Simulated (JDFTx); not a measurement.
Single-point calculation at one volume of an equation of state, with input and output: Sr

The run: single-point calculation at one volume of an equation of state of Sr (Fm-3m, 1 atom in the cell). Method and program: Kohn-Sham DFT of a periodic cell, PBEsol, PseudoDojo-SR-PBEsol-0.4.1-standard, no spin polarisation (JDFTx 1.7.0 (patched build)).

The structure derives from an entry of the Crystallography Open Database. It belongs to a series of runs on one base structure; here: volume scaled by 0.98.

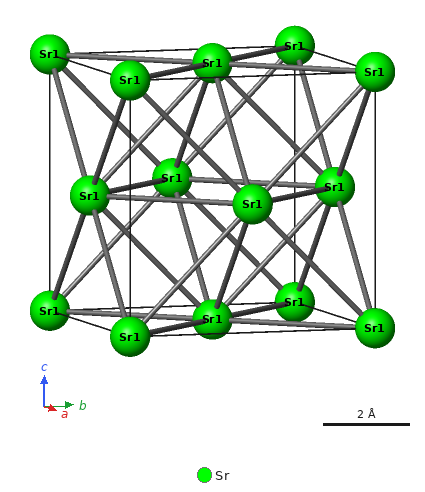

**Figure 1.** The structure (ball-and-stick view of the cell 4 times as large as that of the calculation, set on its symmetry axes, seen slightly off an axis; atoms are numbered from 1 in the order of the input). An atom can appear more than once, as a periodic image. Near neighbours in the periodic cell (some may lie outside the picture): Sr has 12 Sr at 4.27 Å.

The input
```
lattice \
    0.0000000000     5.7106218222     5.7106218222 \
    5.7106218222     0.0000000000     5.7106218222 \
    5.7106218222     5.7106218222     0.0000000000
coords-type Cartesian
ion Sr     0.0000000000     0.0000000000     0.0000000000 1

ion-species pseudo/Sr.upf
elec-cutoff 34
elec-ex-corr gga-PBEsol
kpoint-folding 8 8 8
elec-smearing Fermi 0.0018374661
elec-n-bands 10
electronic-SCF nIterations 100 energyDiffThreshold 1e-09
electronic-minimize nIterations 30 energyDiffThreshold 1e-7
forces-output-coords Cartesian

dump-name run.$VAR
dump End Ecomponents EigStats BandEigs Kpoints Forces Stress
```

Launched with:
```bash
jdftx -c 2 -i Sr.in -o Sr.out
```

Log
```
*************** JDFTx 1.7.0 (patched build) ***************

Input parsed successfully to the following command list (including defaults):
[... the input with its defaults ...]

---------- Setting up symmetries ----------

Found 48 point-group symmetries of the bravais lattice
Found 48 space-group symmetries with basis
Applied RMS atom displacement 0 bohrs to make symmetries exact.

---------- Initializing the Grid ----------
R =
[            0      5.71062      5.71062  ]
[      5.71062            0      5.71062  ]
[      5.71062      5.71062            0  ]
unit cell volume = 372.46
G =
[  -0.550131   0.550131   0.550131  ]
[   0.550131  -0.550131   0.550131  ]
[   0.550131   0.550131  -0.550131  ]
Minimum fftbox size, Smin = [  44  44  44  ]
Chosen fftbox size, S = [  48  48  48  ]

---------- Exchange Correlation functional ----------
Initalized PBEsol GGA exchange.
Initalized PBEsol GGA correlation.

---------- Setting up pseudopotentials ----------
Width of ionic core gaussian charges (only for fluid interactions / plotting) set to 0

Reading pseudopotential file 'pseudo/Sr.upf':
  'Sr' pseudopotential, 'PBESOL' functional
  Generated using ONCVPSP code by D. R. Hamann
  10 valence electrons, 3 orbitals, 6 projectors, 1001 radial grid points, with lMax = 2
    4S    l: 0   occupation:  2.0   eigenvalue: -1.502109
    4P    l: 1   occupation:  6.0   eigenvalue: -0.838136
    5S    l: 0   occupation:  2.0   eigenvalue: -0.129954
  Core radius for overlap checks: 1.50 bohrs.

Initialized 1 species with 1 total atoms.

Folded 1 k-points by 8x8x8 to 512 k-points.

---------- Setting up k-points, bands, fillings ----------
Reduced to 29 k-points under symmetry.
Computing the number of bands and number of electrons
Calculating initial fillings.
nElectrons:  10.000000   nBands: 10   nStates: 29

----- Setting up reduced wavefunction bases (one per k-point) -----
average nbasis = 3527.803 , ideal nbasis = 3526.895

---------- Setting up ewald sum ----------
Optimum gaussian width for ewald sums = 2.911291 bohr.
Real space sum over 2197 unit cells with max indices [  6  6  6  ]
Reciprocal space sum over 2197 terms with max indices [  6  6  6  ]

---------- Allocating electronic variables ----------
Initializing wave functions:  linear combination of atomic orbitals
Note: number of bands (10) exceeds available atomic orbitals (5)
Sr pseudo-atom occupations:   s ( 2 2 )  p ( 6 )
	FillingsUpdate:  mu: +0.286393826  nElectrons: 10.000000
LCAOMinimize: Iter:   0  F: -30.9043279019281947  |grad|_K:  4.343e-05  alpha:  1.000e+00
	FillingsUpdate:  mu: +0.286418087  nElectrons: 10.000000
LCAOMinimize: Iter:   1  F: -30.9043303307653758  |grad|_K:  1.687e-06  alpha:  8.884e-01  linmin: -3.754e-03  cgtest:  4.567e-02
LCAOMinimize: Encountered beta<0, resetting CG.
	FillingsUpdate:  mu: +0.286417735  nElectrons: 10.000000
LCAOMinimize: Iter:   2  F: -30.9043303348271650  |grad|_K:  6.755e-08  alpha:  9.841e-01  linmin:  1.673e-04  cgtest: -4.108e-04
	FillingsUpdate:  mu: +0.286417773  nElectrons: 10.000000
LCAOMinimize: Iter:   3  F: -30.9043303348329452  |grad|_K:  2.847e-09  alpha:  9.202e-01  linmin:  4.355e-02  cgtest: -6.058e-01
LCAOMinimize: Converged (|Delta F|<1.000000e-06 for 2 iters).

-------- Electronic minimization -----------
Will mix electronic density at each iteration.
	FillingsUpdate:  mu: +0.286417773  nElectrons: 10.000000
	FillingsUpdate:  mu: +0.188103846  nElectrons: 10.000000
SCF: Cycle:  0   F: -30.967694537414275   dF: -6.336e-02   |Residual|: 1.331e-02   |deigs|: 1.636e-01
	FillingsUpdate:  mu: +0.183838947  nElectrons: 10.000000
SCF: Cycle:  1   F: -30.972416781246807   dF: -4.722e-03   |Residual|: 8.193e-03   |deigs|: 2.155e-02
	FillingsUpdate:  mu: +0.183316121  nElectrons: 10.000000
SCF: Cycle:  2   F: -30.973070659914836   dF: -6.539e-04   |Residual|: 4.447e-03   |deigs|: 6.279e-03
	FillingsUpdate:  mu: +0.183614041  nElectrons: 10.000000
SCF: Cycle:  3   F: -30.973148335480737   dF: -7.768e-05   |Residual|: 9.400e-04   |deigs|: 2.339e-03
	FillingsUpdate:  mu: +0.183644733  nElectrons: 10.000000
SCF: Cycle:  4   F: -30.973160608949591   dF: -1.227e-05   |Residual|: 5.913e-04   |deigs|: 8.303e-04
	FillingsUpdate:  mu: +0.183694349  nElectrons: 10.000000
SCF: Cycle:  5   F: -30.973163185763298   dF: -2.577e-06   |Residual|: 1.089e-04   |deigs|: 5.692e-04
	FillingsUpdate:  mu: +0.183689657  nElectrons: 10.000000
SCF: Cycle:  6   F: -30.973163728968739   dF: -5.432e-07   |Residual|: 4.583e-05   |deigs|: 8.083e-04
	FillingsUpdate:  mu: +0.183691652  nElectrons: 10.000000
SCF: Cycle:  7   F: -30.973163884656589   dF: -1.557e-07   |Residual|: 9.504e-06   |deigs|: 5.469e-04
	FillingsUpdate:  mu: +0.183691919  nElectrons: 10.000000
SCF: Cycle:  8   F: -30.973163919906369   dF: -3.525e-08   |Residual|: 8.095e-06   |deigs|: 2.594e-04
	FillingsUpdate:  mu: +0.183692247  nElectrons: 10.000000
SCF: Cycle:  9   F: -30.973163927894152   dF: -7.988e-09   |Residual|: 6.741e-06   |deigs|: 2.059e-04
	FillingsUpdate:  mu: +0.183692688  nElectrons: 10.000000
SCF: Cycle: 10   F: -30.973163929981958   dF: -2.088e-09   |Residual|: 3.629e-06   |deigs|: 2.323e-04
	FillingsUpdate:  mu: +0.183693014  nElectrons: 10.000000
SCF: Cycle: 11   F: -30.973163930493406   dF: -5.114e-10   |Residual|: 6.868e-07   |deigs|: 1.711e-04
	FillingsUpdate:  mu: +0.183693046  nElectrons: 10.000000
SCF: Cycle: 12   F: -30.973163930618725   dF: -1.253e-10   |Residual|: 4.286e-07   |deigs|: 1.435e-04
SCF: Converged (|Delta E|<1.000000e-09 for 2 iters).

Setting wave functions to eigenvectors of Hamiltonian

# Stress tensor in Cartesian coordinates [Eh/a0^3]:
[  2.42389e-05            0            0  ]
[            0  2.42389e-05            0  ]
[            0            0  2.42389e-05  ]

# Ionic positions in cartesian coordinates:
ion Sr   0.000000000000000   0.000000000000000   0.000000000000000 1

# Forces in Cartesian coordinates:
force Sr   0.000000000000000   0.000000000000000  -0.000000000000000 1

# Energy components:
   Eewald =      -20.0716411314884873
       EH =        6.9385410666169234
     Eloc =      -27.0235090811691094
      Enl =        5.1300359278733776
      Exc =       -8.2438384963774975
 Exc_core =        3.2267156916307904
       KE =        9.0708303014160183
-------------------------------------
     Etot =      -30.9728657214979890
       TS =        0.0002982091207350
-------------------------------------
        F =      -30.9731639306187247

IonicMinimize: Iter:   0  F: -30.973163930618725  |grad|_K:  0.000e+00
IonicMinimize: Converged (|grad|_K<1.000000e-04).

#--- Lowdin population analysis ---
# oxidation-state Sr +0.432

Dumping 'run.eigStats' ...
	eMin: -1.158486 at state 0 ( [ +0.000000 +0.000000 +0.000000 ] spin 0 )
	HOMO: +0.181223 at state 19 ( [ +0.000000 +0.375000 -0.375000 ] spin 0 )
	mu  : +0.183693
	LUMO: +0.185195 at state 23 ( [ +0.125000 +0.250000 -0.375000 ] spin 0 )
	eMax: +0.385217 at state 28 ( [ +0.250000 +0.500000 -0.250000 ] spin 0 )
	HOMO-LUMO gap: +0.003972
	Optical gap  : +0.011451 at state 19 ( [ +0.000000 +0.375000 -0.375000 ] spin 0 )
Done!
```

Key numbers

| quantity | value |
| --- | --- |
| outcome | converged |
| space group (tolerance 0.01 Å) | Fm-3m (225) |
| electrons treated | 10 |
| free energy | −842.8227 eV |
| Fermi energy | 4.999 eV |
| gap on the k-point mesh | none (metallic) |
| pressure | −0.71 GPa |
| largest force (length of the vector) | under 0.001 eV/Å |
| hardware | 2 threads of Arm Neoverse V2, 24 GiB of memory available, shared host |
| wall time | 30 s (CPU time 56 s) |
| peak memory | 0.06 GiB |
